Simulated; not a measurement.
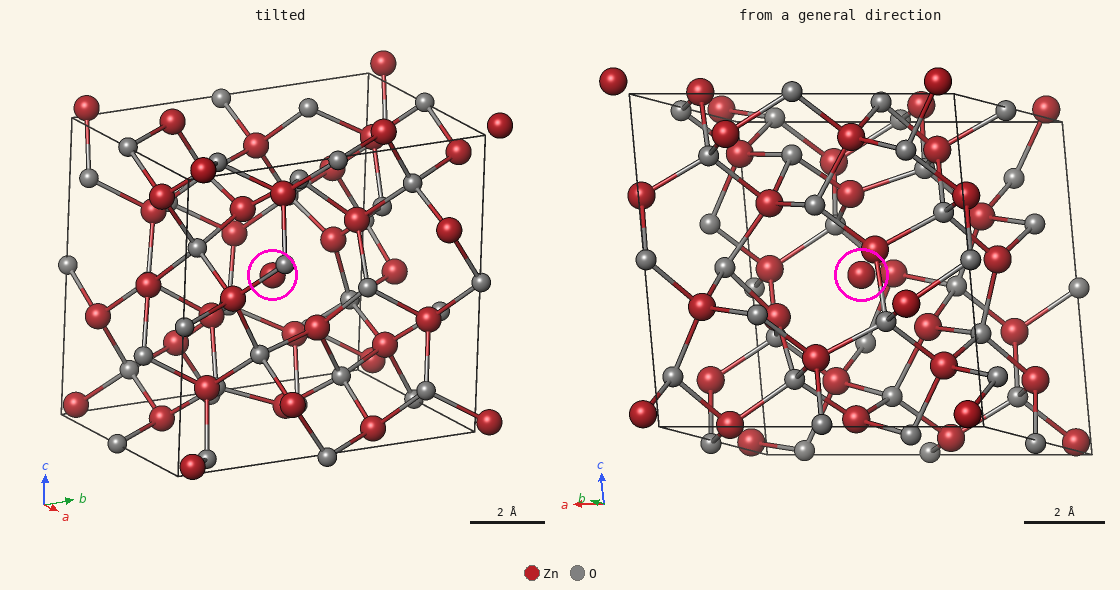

The image is a ball-and-stick drawing of a crystal, viewed slightly off an axis and from a general direction. The wireframe shows the supercell. The host is ZnO, in a cell of 48 sites, and the cell carries a charge of -2. A ring marks the defect's site.

### How does this supercell depart from the perfect host?

Zinc on an oxygen site (an antisite). It has no bonds drawn to it. Some metal-metal contacts may not be counted.

The atoms were relaxed in the host's cell with the program, DFT PBE, scalar-relativistic, plane waves, PAW.

Run time: the PBE relaxation behind this (48 atoms in its input) needed 5 min of wall time on 4 threads of Arm Neoverse V1, with a peak memory of 1.8 GiB. The machine was shared with other jobs. The program was a development build.
